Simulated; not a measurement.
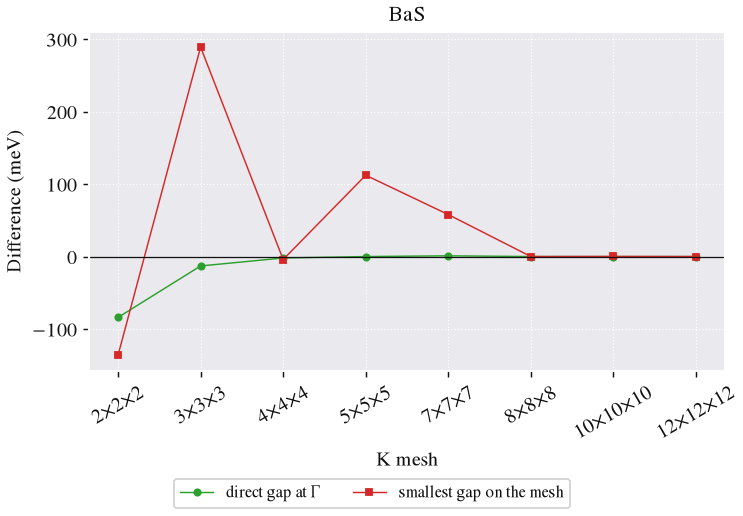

Gaps of rocksalt BaS, space group Fm-3m (No. 225), 2 atoms in the primitive cell (cubic a = 6.388 Å) as the k mesh is raised, all else fixed. The plot shows differences from the last run, and for the smallest gap from the finest mesh that holds both band edges. Method: PBE, built-in PAW, spin-orbit coupling, no magnetisation, 420 eV cutoff, cold smearing of 0.1 eV.

How well are these gaps converged with the k mesh?

Answer. The direct gap at Γ starts −84 meV from the last run and stays within 10 meV of it from 4×4×4 on. The smallest gap needs the band edges (Γ and X) on the mesh. The meshes that have them give 2.025 eV (2×2×2), 2.157 eV (4×4×4), 2.161 eV (8×8×8), 2.162 eV (10×10×10) and 2.161 eV (12×12×12), the last being the best value; the others give 2.450 eV (3×3×3), 2.274 eV (5×5×5) and 2.219 eV (7×7×7).

```csv
k mesh,direct gap at Γ (eV),smallest gap on the mesh (eV)
2×2×2,3.561,2.025
3×3×3,3.632,2.450
4×4×4,3.643,2.157
5×5×5,3.645,2.274
7×7×7,3.646,2.219
8×8×8,3.645,2.161
10×10×10,3.645,2.162
12×12×12,3.645,2.161
```

LDA, GGA and most meta-GGA functionals understate gaps.

Time and hardware: 8 timed runs behind this took 0.93 to 9.7 s of wall time each (median 2.3 s), on 2 threads of Arm Neoverse V1. Launch command: `dft run input.yaml --threads 2 --pin off --max-ram 5632MiB --backend cpu --events-out ev --progress --plain --runs-dir out`. The hosts were shared, and the program was a development build.
